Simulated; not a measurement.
Read the following structure.

```cif
data_structure
_symmetry_space_group_name_H-M 'R 3 m :H'
_symmetry_Int_Tables_number 160
_cell_length_a 2.6249
_cell_length_b 2.6249
_cell_length_c 10.4630
_cell_angle_alpha 90.000
_cell_angle_beta 90.000
_cell_angle_gamma 120.000
_cell_volume 62.43
loop_
_atom_site_label
_atom_site_type_symbol
_atom_site_symmetry_multiplicity
_atom_site_Wyckoff_symbol
_atom_site_fract_x
_atom_site_fract_y
_atom_site_fract_z
_atom_site_occupancy
B1 B 3 a 0.00000 0.00000 0.01515 1
N1 N 3 a 0.33333 0.66667 0.31908 1
```

> Work out the structure from the coordinates.

The formula is BN. Space group R3m (No. 160), lattice rhombohedral (trigonal R). Cell content: 3 B, 3 N, that is 3 formula units. The neighbours of B are three N at 1.55 Å. The coordination shell of N holds three B at 1.55 Å. The contacts within bonding distance build BN layers parallel to (001).

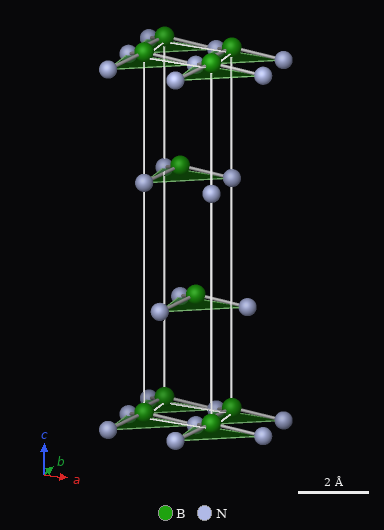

The structure above is drawn in polyhedral style and viewed slightly off an axis. The conventional unit cell is drawn as a box. Some neighbours outside the box are added. Colours: boron green, nitrogen light blue.

Starting structure: a structure listed in the Materials Project. The cell was then strained or its atoms displaced on purpose. It was run through an electronic-structure code as a DFT input.

At this level of theory the cell isn't at rest (stretched, at -27 GPa and forces up to 4.1 eV/Å), so its distances can differ from those at equilibrium, the more so the softer the solid.

Cost: the PBE single point behind this (2 atoms in its input) took 8.7 s on one thread (processor not recorded). Command: `dft run input.yaml --threads 1 --pin off --max-ram 1331MiB --backend cpu --events-out ev --progress --plain --runs-dir out`. The program was a development build.
